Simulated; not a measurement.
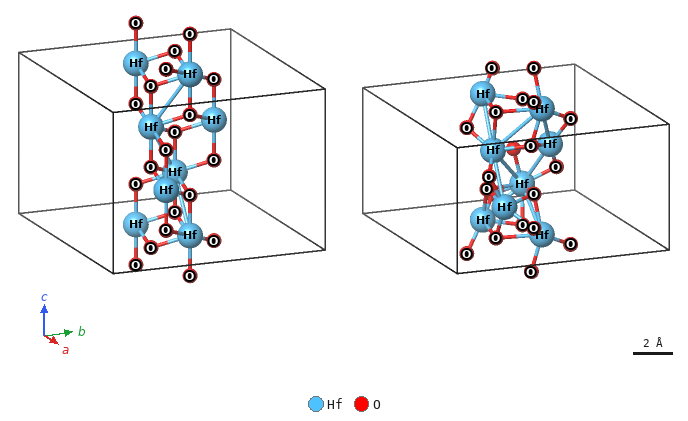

Two geometries of a wire of composition HfO2, drawn at one scale. One is the start of a relaxation, the other its converged end. A ball-and-stick model of the cell of the calculation, with the vacuum cut short, seen slightly off an axis.

Level of theory: DFT PBEsol, scalar-relativistic, plane waves, PAW. (plane-wave cutoff 420 eV; k-point mesh 1 × 1 × 4; occupations gaussian; smearing width 0.05 eV; no spin polarisation; cell relaxed at fixed a, b, alpha, beta, gamma; force threshold 0.02 eV/Å; at most 45 steps)

Which of the two is the end point?

The right one is the relaxed one. Case: wire along [1 1 1], 18 atoms a period. The largest moves relative to the centre of the atoms, 1.33 Å, are those of O atoms. Largest moves by element: O 1.33 Å, Hf 0.72 Å. Along the periodic axis the drawn cell goes c 8.736 → 6.827 Å (−21.9 %). Some distances before and after: Hf–O 4.182 → 2.079 Å, Hf–Hf 5.044 → 3.293 Å, Hf–Hf 3.567 → 2.804 Å, Hf–Hf 3.567 → 2.910 Å. New bonds form, among them: Hf–O (4.18 → 2.08 Å). Among the angles between lasting bonds that change: O–Hf–O 180.0° → 131.3°, O–Hf–O 180.0° → 134.6°, O–Hf–O 109.5° → 142.3°. After 18 accepted moves (21 points after the start) the energy has fallen by 14.138 eV per cell of the calculation. The largest force component goes from 7.1 to 0.0083 eV/Å. The line search rejected the trial step at point 14 of the run, counted from 0. The SCF was repeated twice at an unchanged geometry on a basis and grid sized afresh for the cell, which shifted the energy by 61.6 meV per cell of the calculation at most. The run took 9.9 min on 4 threads of Arm Neoverse V1, on a shared host, peak memory 2.5 GiB.
